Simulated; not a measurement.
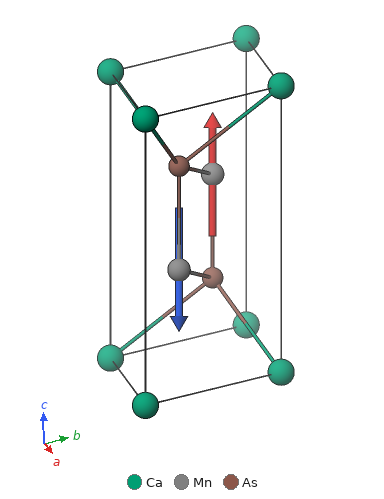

The figure gives a ball-and-stick picture of the atoms, viewed slightly off an axis. Thin lines show the simulation cell, with boundary atoms drawn in all their periodic places. Arrows are the site magnetic moments above 0.25 μB (those induced on non-metal atoms are left out); longer means larger, and red and blue are up and down (without spin-orbit coupling the axis itself is arbitrary).

This is the state reached for CaMn2As2. Theory: DFT r2SCAN, scalar-relativistic, plane waves, PAW. Numerical settings: E_cut = 500 eV, k-grid 8×8×4, Gaussian smearing of 0.05 eV, collinear spins.

Q: Describe the spin arrangement.

A: Antiferromagnetic (within this cell). Site moments: 1 Mn +4.0 μB and 1 Mn −4.0 μB. The net spin moment of the whole cell is 0.0 μB.

The structure was taken from a structure listed in the Materials Project. The cell was then strained or its atoms displaced on purpose. A calculation with the program used it as input.

Timing: the r2SCAN single point behind this (5 atoms in its input) took 69 s of wall time on 4 threads of Arm Neoverse V2, with a peak memory of 1.2 GiB. The host was shared with other jobs. The program was a development build.
